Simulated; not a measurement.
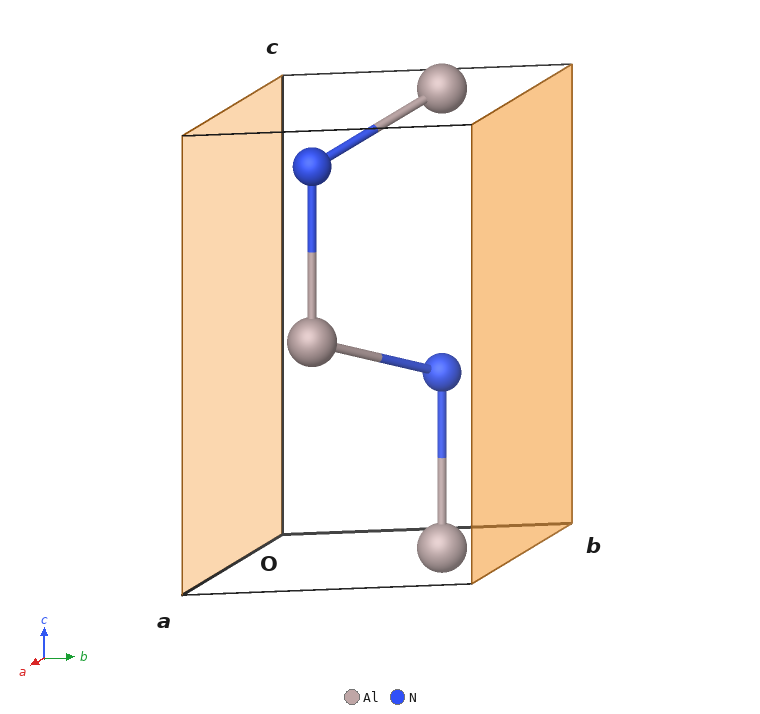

Crystal: AlN, coordinates from a relaxation in a fixed cell with the program, DFT PBE, scalar-relativistic, plane waves, PAW. Every member of one family of equally spaced planes, hx + ky + lz = a whole number, that cuts the unit cell is shaded (one member passes through the origin O). All values are computed from the atomic coordinates in the standard setting (tolerance 0.002 Å).

a = 3.113 Å, b = 3.113 Å, c = 4.981 Å, α = 90.00°, β = 90.00°, γ = 120.00°.

Which (hkl) family is drawn?

(0 1 0), in four indices (0 1 −1 0); the opposite sign names the same planes. The member next to the origin meets the axes a never, b at 1, c never.

What is the spacing?

d = 2.696 Å.

Which atoms of the cell lie in these planes (within 0.03 Å)?

No atom.

The space group is P6_3mc, No. 186. How many reflections hkl are equivalent to this one (itself included), and does it occur?

6 reflections are equivalent in the Laue class 6/mmm. The space group allows the reflection.

A run of the PBE relaxation behind this (4 atoms in its input) took 8.8 s on one thread of Arm Neoverse V2. The command was `dft run input.yaml --threads 1 --pin off --max-ram 2560MiB --backend cpu --events-out ev --progress --plain --runs-dir out`. The host was shared with other jobs. The program was a development build.
